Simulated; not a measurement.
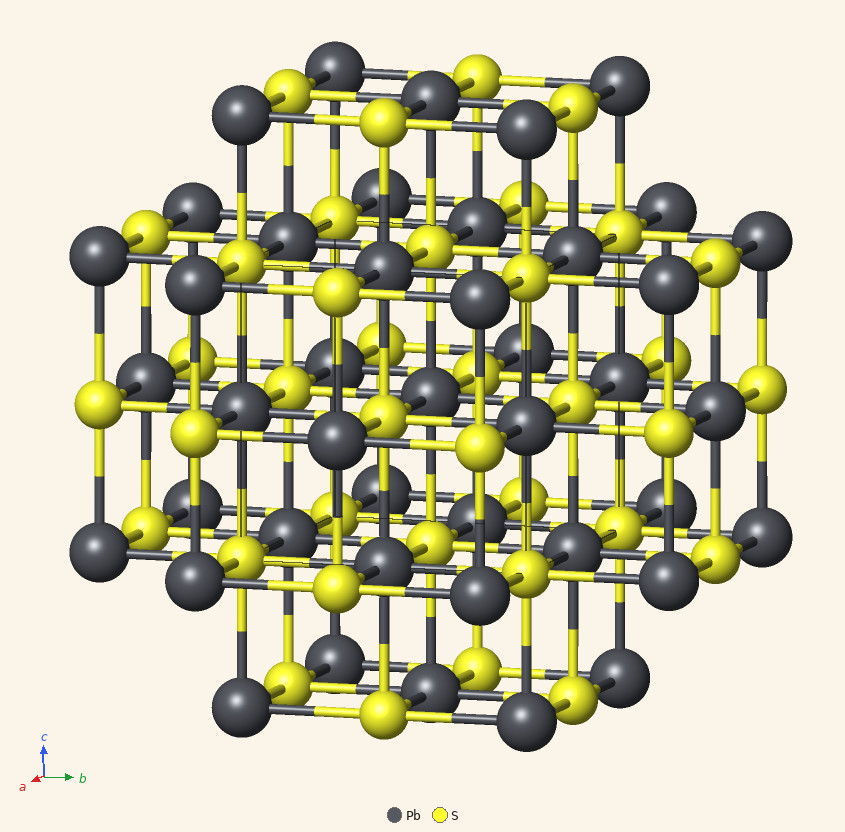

Ball-and-stick representation of a periodic structure, projected slightly off an axis. The frame is the drawn cell (a repeat of the simulation cell); atoms at its boundary are shown with their periodic copies. Atoms just outside the outline that bond to atoms inside are added.

PbS, a = 5.941 Å, b = 5.941 Å, c = 5.941 Å, α = 90.00°, β = 90.00°, γ = 90.00°. Strictly the space group is R3m (No. 160, within 0.01 Å). It is a distorted form of a face-centred cubic structure, space group Fm-3m (No. 225) within 0.25 Å: rock salt (NaCl type). The structure was taken from a structure listed in the Materials Project. Earlier steps of the study may have refined or changed the cell and positions. An electronic-structure calculation with the program was run on it.

This one geometry was computed with an electronic-structure code (DFT, plane waves, PAW) at six levels of theory: HSE06, r2SCAN, PBE with spin-orbit coupling, r2SCANh, LDA and LC-wPBE.

Which level gives the highest pressure at this volume, and what does that say about its equilibrium volume?

Answer. Highest: r2SCAN (1.0 GPa) and PBE with spin-orbit coupling (1.4 GPa), which points to the largest equilibrium volume. Lowest, with the smallest volume: LDA (-2.8 GPa). Levels within 0.5 GPa of each other can't be told apart.

How does the band gap change with the level of theory?

Answer. PBE with spin-orbit coupling: a gap of 0.07 eV, direct; LDA: a gap of 0.25 eV, direct; r2SCAN: a gap of 0.63 eV, direct; HSE06: a gap of 0.81 eV, direct; r2SCANh: a gap of 1.00 eV, direct; LC-wPBE: a gap of 4.68 eV, direct.

Collect the results in a table.

Answer.
| level | cutoff (eV) | k-mesh of the run's cell | gap (eV) | pressure (GPa) |
| --- | --- | --- | --- | --- |
| HSE06 | 420 | 6×6×6 | 0.81 | 0.8 |
| r2SCAN | 500 | 8×8×8 | 0.63 | 1.0 |
| PBE with spin-orbit coupling | 420 | 8×8×8 | 0.07 | 1.4 |
| r2SCANh | 500 | 6×6×6 | 1.00 | 0.8 |
| LDA | 420 | 8×8×8 | 0.25 | -2.8 |
| LC-wPBE | 420 | 6×6×6 | 4.68 | -0.1 |

Gaps are taken on the k-mesh, the band path or extra points of each run.

Timing: 6 timed runs behind this (inputs of 2 atoms) took 2.2 to 82 s of wall time each (median 33 s), on 2 threads of AMD EPYC 7R43 (Zen 3). Among them: LDA single point, 2.2 s; r2SCAN single point, 5.2 s; LC-wPBE single point, 55 s; HSE06 single point, 76 s; r2SCANh single point, 82 s. Launch command: `dft run input.yaml --threads 2 --pin off --max-ram 2211MiB --backend cpu --events-out ev --progress --plain --runs-dir out`. Each time covers all that its run computed. The hosts were shared, and the program was a development build.
